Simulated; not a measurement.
# Run report: Zn6S7, nudged elastic band (part 3 of 3)

Zn6S7 (defect cell, 13 atoms in the cell); DFT PBE, scalar-relativistic, plane waves, PAW, no spin polarisation; cutoff 420 eV, 2×2×2 k-mesh, Gaussian smearing of 0.02 eV. The structure derives from a Materials Project entry. It belongs to a series of runs on one base structure; here: climbing-image band for the jump of S by 3.15 A.

Geometry of the input (Å; fractional positions):
```
0.0000  0.0000  6.3046
-0.0000  -6.6581  0.0000
5.7661  3.3291  0.0000
Zn -0.0022  0.3260  0.3256
Zn -0.0017  0.6749  1.0003
Zn -0.0020  1.0007  0.6748
Zn 0.5023  0.6833  0.6837
Zn 0.5022  0.9995  0.3162
Zn 0.5023  0.3162  0.9999
S  0.3887  0.3565  0.3567
S  0.3882  0.6428  0.9999
S  0.3885  0.9997  0.6431
S  0.8653  0.6489  0.6487
S  0.8652  1.0003  0.3518
S  0.8651  0.3522  1.0001
S  0.1707  0.0007  0.0003
```

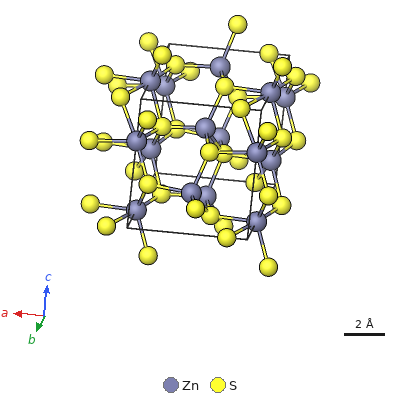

*The structure as given in the input (ball-and-stick view of the cell of the calculation, seen at an oblique angle; bonded neighbours outside the cell are drawn too).*

Output, continued
```
  k-point 0: bands = ["-7.4857", "-5.9412", "-5.8028", "-5.7815", "-5.6403", "-5.5042", "-4.9563", "-0.5592", "-0.3009", "-0.1521", "-0.0554", "0.0550", "0.0631", "0.0811", "0.1538", "0.1642", "0.2050", "0.2639", "0.2651", "0.2920", "0.3081", "0.3366", "0.3611", "0.3847", "0.3992", "0.4155", "0.4234", "0.4244", "0.4865", "0.4869", "0.5043", "0.5153", "0.5325", "0.5877", "0.6725", "0.6902", "0.7419", "1.3794", "1.6015", "1.6077", "2.0248", "2.1114", "2.5675", "3.0583", "3.3370", "3.3610", "3.8818", "3.9545", "4.0175", "4.2341", "5.3779", "5.4092", "5.9800", "6.1511", "6.3573", "7.0830", "7.1491", "7.6925", "8.7022", "10.2891", "10.3961", "11.4566", "11.7379", "11.8448", "12.2242", "12.3431", "12.4855", "12.7971", "12.9157", "13.3609"]
  k-point 1: bands = ["-7.1537", "-6.4137", "-6.0246", "-5.7174", "-5.6411", "-5.4496", "-4.8636", "-0.2969", "-0.2955", "-0.0960", "-0.0220", "-0.0148", "0.0506", "0.0900", "0.0956", "0.1413", "0.1423", "0.1891", "0.2034", "0.2298", "0.2976", "0.3093", "0.3273", "0.3549", "0.3926", "0.4041", "0.4062", "0.4428", "0.4439", "0.4647", "0.5208", "0.5451", "0.5529", "0.5895", "0.7146", "0.7195", "0.8553", "1.2191", "1.2890", "1.9242", "2.1987", "2.4648", "2.9433", "3.2128", "3.4134", "3.6951", "3.8597", "4.2447", "4.2958", "4.6498", "5.1563", "5.2671", "5.3128", "5.5110", "5.6307", "6.6472", "7.1004", "7.7248", "9.6406", "10.4960", "10.7497", "10.7744", "11.0493", "11.1786", "11.6272", "11.7814", "11.7833", "12.8714", "13.1319", "13.5323"]
  k-point 2: bands = ["-7.1489", "-6.4127", "-5.9424", "-5.7703", "-5.6166", "-5.5837", "-4.7888", "-0.4703", "-0.1221", "-0.0860", "-0.0466", "0.0183", "0.0410", "0.0872", "0.1110", "0.1539", "0.1623", "0.1899", "0.2173", "0.2391", "0.2832", "0.3101", "0.3131", "0.3535", "0.3741", "0.3857", "0.4126", "0.4216", "0.4457", "0.4553", "0.5191", "0.5355", "0.5538", "0.6124", "0.7039", "0.7527", "0.7757", "1.3025", "1.5405", "1.7419", "2.1600", "2.2563", "2.8649", "3.3507", "3.5169", "3.6786", "3.8863", "4.2605", "4.4355", "4.7779", "4.9887", "5.1809", "5.2987", "5.5381", "5.5755", "6.6962", "7.1159", "7.3794", "9.9331", "10.5053", "10.5949", "10.7019", "11.1763", "11.3681", "11.8038", "11.8773", "12.2389", "12.3314", "13.0250", "13.4018"]
  k-point 7: bands = ["-7.0254", "-6.1361", "-6.0474", "-5.9737", "-5.7764", "-5.6590", "-4.7051", "-0.5212", "-0.1793", "-0.0861", "-0.0735", "-0.0296", "0.0458", "0.0735", "0.0926", "0.1112", "0.1388", "0.1631", "0.1771", "0.1853", "0.2231", "0.2642", "0.3022", "0.3105", "0.3433", "0.3915", "0.4193", "0.4325", "0.4580", "0.4666", "0.5151", "0.5240", "0.5395", "0.5429", "0.5532", "0.6879", "0.7650", "1.2258", "1.8203", "2.1562", "2.3534", "2.7825", "2.8516", "3.1949", "3.7703", "4.2745", "4.4718", "4.5264", "4.5941", "4.7328", "4.8070", "4.8279", "4.9278", "5.1571", "5.2909", "6.2531", "7.1316", "8.0270", "9.9196", "10.0812", "10.4802", "10.8614", "11.0702", "11.4154", "11.5342", "11.8701", "12.1416", "12.3090", "12.4852", "12.9866"]
this run last wrote the band of iteration 25 to [file]
--- NEB band (7 images, 25 band iterations, 1156 SCF iterations) ---
  forward barrier  = 0.163523 eV
  backward barrier = 0.163523 eV
  lagrangian_above_aufbau_ev (what the smearing adds, to first order; not taken off the barriers): saddle image -0.000000 eV, end points -0.000005 and -0.000005 eV
  climbing image's point = of an order that was not read
  energies are F+E_penalty+E_count in eV, relative to image 0
  image     s (Å)  Δ vs image 0  max|band force component| (eV/Å)
      0    0.0000      0.000000                                 —
      1    0.4287      0.031095                          2.147e-3
  *   2    0.8575      0.163523                          7.834e-3
      3    1.9566     -1.305189                          1.116e-2
      4    3.0558     -1.869646                          8.080e-3
      5    4.1549     -0.928831                          2.583e-2
      6    5.2540     -0.000000                                 —
  climbing-image geometry (image 2):
  cell:  # Å, volume = 242.0440 Å³
    - [0.0, 0.0, 6.3046430652]
    - [-1.0e-10, -6.658119241, 0.0]
    - [5.7661004042, 3.3290596205, 0.0]
  atoms:
    - { symbol: Zn, position: [-0.002191128368263789, 0.30672646733887476, 0.35835813153161744] }
    - { symbol: Zn, position: [-0.007485847174377044, 0.6711916305442384, 1.000231952144649] }
    - { symbol: Zn, position: [-0.0029180906732925033, 0.9475890228028154, 0.6415896301061474] }
    - { symbol: Zn, position: [0.4920744536920944, 0.6956836434856248, 0.6742185994135357] }
    - { symbol: Zn, position: [0.4924436477148767, 1.0212952535028126, 0.32575689839156924] }
    - { symbol: Zn, position: [0.49124567265423863, 0.338544147371745, 0.9998876801214591] }
    - { symbol: S, position: [0.38009375529918393, 0.3675918629638024, 0.35257844391775206] }
    - { symbol: S, position: [0.3734732085569082, 0.6774934022981788, 0.9999986352462461] }
    - { symbol: S, position: [0.3799721517013366, 1.014982017522885, 0.6472449367638061] }
    - { symbol: S, position: [0.8517747994784401, 0.6192084744979345, 0.6486180450364157] }
    - { symbol: S, position: [0.8521366628077709, 0.9711514208646784, 0.3516723648201905] }
    - { symbol: S, position: [0.8669425929765585, 0.34241253876630606, 1.0001870829400918] }
    - { symbol: S, position: [0.0982811854678604, 0.02762133507343729, -7.034733480866869e-6] }
```

The last band as extended XYZ (Å, eV, eV/Å)
```
13
Lattice="0.0000 0.0000 6.3046 -0.0000 -6.6581 0.0000 5.7661 3.3291 0.0000" Properties=species:S:1:pos:R:3:forces:R:3 image=0 energy=-26234.15200
Zn    1.8774   -1.0865   -0.0140   -0.0036   0.0024  -0.0152
Zn    5.7676   -1.1636   -0.0106   -0.0004  -0.0053  -0.0169
Zn    3.8907   -4.4162   -0.0124    0.0039   0.0032  -0.0159
Zn    3.9422   -2.2738    3.1667    0.0109  -0.0066   0.0085
Zn    1.8232   -5.6023    3.1663   -0.0103  -0.0063   0.0082
Zn    5.7653    1.2231    3.1665   -0.0001   0.0117   0.0080
S     2.0569   -1.1861    2.4505   -0.0059   0.0033   0.0125
S     5.7654   -0.9513    2.4475    0.0007  -0.0074   0.0138
S     3.7081   -4.5150    2.4496    0.0059   0.0024   0.0126
S     3.7405   -2.1610    5.4554    0.0104  -0.0054  -0.0034
S     2.0284   -5.4893    5.4545   -0.0113  -0.0060  -0.0027
S     5.7668    0.9842    5.4539    0.0003   0.0125  -0.0028
S     0.0016   -0.0035    1.0760   -0.0005   0.0016  -0.0067
13
Lattice="0.0000 0.0000 6.3046 -0.0000 -6.6581 0.0000 5.7661 3.3291 0.0000" Properties=species:S:1:pos:R:3:forces:R:3 image=1 energy=-26234.12090
Zn    1.9257   -0.9618   -0.0293   -0.0845  -0.0672  -0.0363
Zn    5.7666   -1.1004   -0.0544    0.0002   0.0238  -0.0283
Zn    3.8404   -4.2886   -0.0314    0.0862  -0.0722  -0.0323
Zn    3.8819   -2.3683    3.1559   -0.0028   0.0120   0.0076
Zn    1.8848   -5.6972    3.1566    0.0037   0.0112   0.0065
Zn    5.7664    1.1099    3.1173   -0.0001   0.0221  -0.0121
S     2.0338   -1.2522    2.4146    0.0001   0.0129  -0.0125
S     5.7665   -1.1261    2.4429   -0.0002   0.0341   0.0287
S     3.7329   -4.5811    2.4144    0.0002   0.0120  -0.0138
S     3.7198   -2.0537    5.4246   -0.0122  -0.0547   0.0091
S     2.0472   -5.3841    5.4254    0.0115  -0.0546   0.0089
S     5.7667    1.0603    5.4270   -0.0013   0.0075  -0.0488
S     0.0000    0.0020    0.8609   -0.0008   0.1133   0.1233
13
Lattice="0.0000 0.0000 6.3046 -0.0000 -6.6581 0.0000 5.7661 3.3291 0.0000" Properties=species:S:1:pos:R:3:forces:R:3 image=2 energy=-26233.98848
Zn    2.0663   -0.8492   -0.0138    0.0027   0.0039  -0.0046
Zn    5.7674   -1.1390   -0.0472   -0.0019   0.0039  -0.0002
Zn    3.6995   -4.1733   -0.0184    0.0010  -0.0029   0.0044
Zn    3.8876   -2.3874    3.1024    0.0001   0.0014   0.0004
Zn    1.8783   -5.7154    3.1047   -0.0017  -0.0015  -0.0024
Zn    5.7655    1.0746    3.0971   -0.0007   0.0024  -0.0020
S     2.0330   -1.2737    2.3964    0.0003  -0.0019   0.0034
S     5.7661   -1.1818    2.3546    0.0002  -0.0018   0.0001
S     3.7321   -4.6032    2.3956    0.0053   0.0007  -0.0039
S     3.7400   -1.9635    5.3701   -0.0002   0.0010   0.0010
S     2.0278   -5.2953    5.3724    0.0024  -0.0017   0.0009
S     5.7672    1.0499    5.4658    0.0003  -0.0001   0.0029
S     0.0000   -0.1839    0.6196   -0.0079  -0.0035   0.0000
13
Lattice="0.0000 0.0000 6.3046 -0.0000 -6.6581 0.0000 5.7661 3.3291 0.0000" Properties=species:S:1:pos:R:3:forces:R:3 image=3 energy=-26235.45719
Zn    2.2384   -0.6622    0.1358    0.2203   0.2369   0.2514
Zn    5.7605   -1.1954   -0.0322   -0.0022  -0.0729   0.0717
Zn    3.5029   -3.9868    0.1235   -0.2518   0.2362   0.2363
Zn    3.8810   -2.2725    3.1460   -0.0066   0.1455   0.1058
Zn    1.8756   -5.6098    3.1387   -0.0038   0.1347   0.0988
Zn    5.7499    1.1279    2.8760   -0.0184   0.0677  -0.2232
S     2.0415   -1.1239    2.4216    0.0092   0.1910   0.0785
S     5.7623   -1.1669    2.2892   -0.0040   0.0197  -0.0314
S     3.7095   -4.4448    2.4303   -0.0284   0.2007   0.0952
S     3.7398   -1.9455    5.4343   -0.0047   0.0255   0.1300
S     2.0230   -5.2937    5.4290   -0.0063   0.0088   0.1209
S     5.8703    0.8185    5.1707    0.1209  -0.2976  -0.3275
S    -0.0257   -0.8862    0.1109   -0.0242  -0.8960  -0.6066
13
Lattice="0.0000 0.0000 6.3046 -0.0000 -6.6581 0.0000 5.7661 3.3291 0.0000" Properties=species:S:1:pos:R:3:forces:R:3 image=4 energy=-26236.02165
Zn    2.0275   -0.6530    0.2217    0.0094   0.0131   0.0005
Zn    5.7428   -1.2496   -0.0158   -0.0047   0.0027  -0.0009
Zn    3.6388   -4.0035    0.2090   -0.0133   0.0032   0.0019
Zn    3.7981   -2.1567    3.2603   -0.0029   0.0012   0.0025
Zn    1.8766   -5.5014    3.2177   -0.0023   0.0032  -0.0047
Zn    5.7011    1.0493    2.7892   -0.0009   0.0075  -0.0138
S     1.9099   -1.0381    2.4421   -0.0010  -0.0033   0.0010
S     5.7177   -1.2144    2.2593    0.0033  -0.0062  -0.0103
S     3.7741   -4.3614    2.4665   -0.0029   0.0005   0.0034
S     3.6771   -1.8999    5.5617    0.0032  -0.0005  -0.0089
S     2.0899   -5.2797    5.5157    0.0053   0.0014  -0.0047
S     6.2481    0.5537    4.9764   -0.0014  -0.0064  -0.0123
S    -0.0744   -0.8866   -0.7554    0.0082  -0.0164   0.0463
13
Lattice="0.0000 0.0000 6.3046 -0.0000 -6.6581 0.0000 5.7661 3.3291 0.0000" Properties=species:S:1:pos:R:3:forces:R:3 image=5 energy=-26235.08083
Zn    1.8818   -0.8981    0.0766    0.1225   0.2628   0.0402
Zn    5.7321   -1.2645    0.0764   -0.0524  -0.0897   0.0348
Zn    3.7878   -4.1701    0.0371   -0.2570   0.3420  -0.0271
Zn    3.8473   -2.2447    3.1723   -0.0693   0.0118  -0.0084
Zn    1.8990   -5.5537    3.1990    0.0331   0.0358   0.0338
Zn    5.7814    1.1120    3.0128    0.0328  -0.0903  -0.2893
S     1.9551   -1.0978    2.3534   -0.1236   0.1316   0.0243
S     5.7557   -1.1236    2.3670   -0.0170  -0.2240   0.0423
S     3.7918   -4.4558    2.3007    0.0925   0.0841  -0.0835
S     3.7117   -1.9053    5.5230   -0.0170   0.4262  -0.2144
S     2.0441   -5.3520    5.5527   -0.0465   0.2070  -0.1540
S     6.1917    0.8212    5.3842    0.7292  -0.2140  -0.4530
S    -0.2539   -0.5090   -1.4321   -0.4274  -0.8833   1.0543
13
Lattice="0.0000 0.0000 6.3046 -0.0000 -6.6581 0.0000 5.7661 3.3291 0.0000" Properties=species:S:1:pos:R:3:forces:R:3 image=6 energy=-26234.15200
Zn    1.8260   -1.0510    0.0140   -0.0107   0.0058   0.0082
Zn    5.7681   -1.2219    0.0144   -0.0003  -0.0127   0.0085
Zn    3.9419   -4.3814    0.0142    0.0101   0.0059   0.0080
Zn    3.8869   -2.2485    3.1399    0.0047  -0.0018  -0.0159
Zn    1.8761   -5.5767    3.1417   -0.0048  -0.0023  -0.0169
Zn    5.7639    1.1600    3.1383    0.0002   0.0043  -0.0152
S     2.0264   -1.1722    2.3022   -0.0108   0.0068  -0.0027
S     5.7649   -0.9908    2.3031    0.0005  -0.0117  -0.0034
S     3.7357   -4.5021    2.3016    0.0109   0.0059  -0.0028
S     3.7101   -2.1398    5.6019    0.0050  -0.0040   0.0126
S     2.0589   -5.4686    5.5998   -0.0060  -0.0043   0.0137
S     5.7673    0.9546    5.6028   -0.0001   0.0068   0.0125
S    -0.0022   -0.0032   -2.0763    0.0011   0.0012  -0.0067
```

Cost: a run of the PBE path search behind this (13 atoms in its input) took 3 min of wall time on 4 threads of Intel Xeon 6975P-C (Granite Rapids), with a peak memory of 1.4 GiB. Command: `dft run input.yaml --threads 4 --pin off --max-ram 8192MiB --backend cpu --events-out ev --progress --plain --runs-dir out`. The host was shared, and the program was a development build.
